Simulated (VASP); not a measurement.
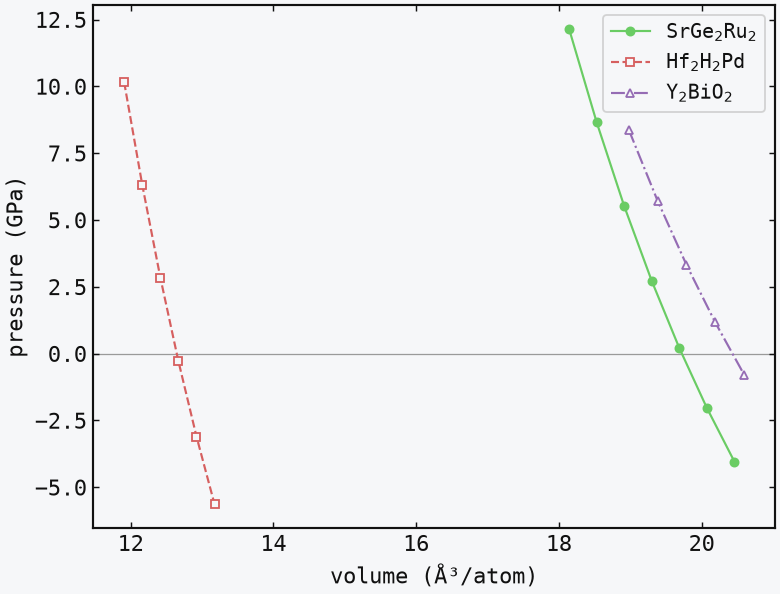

The figure shows the pressure against volume, with one curve for each compound, for Hf₂H₂Pd, SrGe₂Ru₂ and Y₂BiO₂ (all in space group I4/mmm (No. 139)).

Calculation (VASP 6.6.1): plane-wave DFT, no spin polarisation; energies at scaled volumes of the given cell, shape and fractions fixed, counted from the fit's minimum, third-order Birch-Murnaghan fit. Level: PBE.

```tsv
setting	value
occupations	Fermi–Dirac
smearing width	0.05 eV
potentials	VASP PAW PBE potentials, recommended
wave cutoff	520 eV
```

Settings that differ: SrGe2Ru2: k mesh 9×9×9; Hf2H2Pd: k mesh 11×11×11; Y2BiO2: k mesh 10×10×10.

The numbers behind the figure:

SrGe₂Ru₂:
```csv
volume (Å³/atom),pressure (GPa)
18.14,12.15
18.53,8.66
18.92,5.52
19.30,2.72
19.69,0.21
20.07,-2.03
20.46,-4.04
```

Hf₂H₂Pd:
```csv
volume (Å³/atom),pressure (GPa)
11.91,10.16
12.16,6.32
12.42,2.85
12.67,-0.28
12.92,-3.10
13.18,-5.64
```

Y₂BiO₂:
```csv
volume (Å³/atom),pressure (GPa)
18.98,8.38
19.38,5.72
19.79,3.33
20.19,1.17
20.59,-0.78
```

Keep in mind: spin-orbit coupling left out, heavy elements (Y2BiO2); shape and atomic fractions are frozen while scaling, which makes layered, chain and framework solids too stiff.

Wall times with 5 atoms in the input: PBE single point (3 runs), 6.4 to 11 min each; PBE equation of state (18 runs), 6.5 to 52 min each. They ran on one MPI rank of various AMD EPYC and Intel Xeon processors. Launch command: `mpirun -np 1 vasp_std > vasp.out`. Each time covers all that its run computed. The hosts were shared with other jobs.
